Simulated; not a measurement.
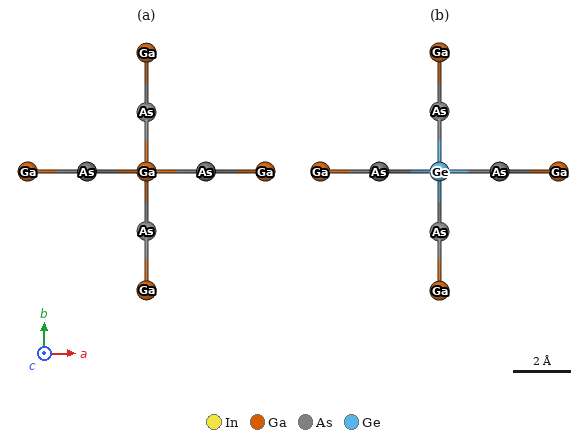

Left: perfect InGaAs2. Right: the same region with one point defect, after relaxing the atoms in a supercell of 32 sites. Style: ball-and-stick. Shown: the atoms within 4.6 Å of one point, in a slice 4.2 Å thick across the line of sight, along the c axis.

Theory: DFT PBE, scalar-relativistic, plane waves, PAW. Set-up: plane-wave cutoff 420 eV; k-point mesh 3 × 3 × 3; occupations gaussian; smearing width 0.1 eV; no spin polarisation. The cell is small and the k-mesh coarse, so the numbers are rough. The axes drawn are those of the host's conventional cell.

What kind of defect was made?

Answer. A gallium atom is replaced by germanium.

The charge state of the cell is 0.

What does the relaxation do around it?

Answer. In the host the Ga atom has 4 As at 2.52 Å; the Ge atom ends with 4 As at 2.55 Å. Of the host's atoms, an arsenic atom moves furthest from its site, by 0.03 Å. Relaxing the atoms from the host's sites lowers the energy by 0.03 eV. At a tolerance of 0.02 Å the relaxed supercell has space group I-42m.

Wall-clock times with 32 atoms in the input, where recorded: PBE single point, 57 s on 4 threads of Intel Xeon Platinum 8259CL (Skylake/Cascade Lake); PBE relaxation, 4.1 min on 4 threads of Arm Neoverse V1. The times give a sense of scale, and aren't a controlled comparison. The machines were shared with other jobs. The program was a development build.
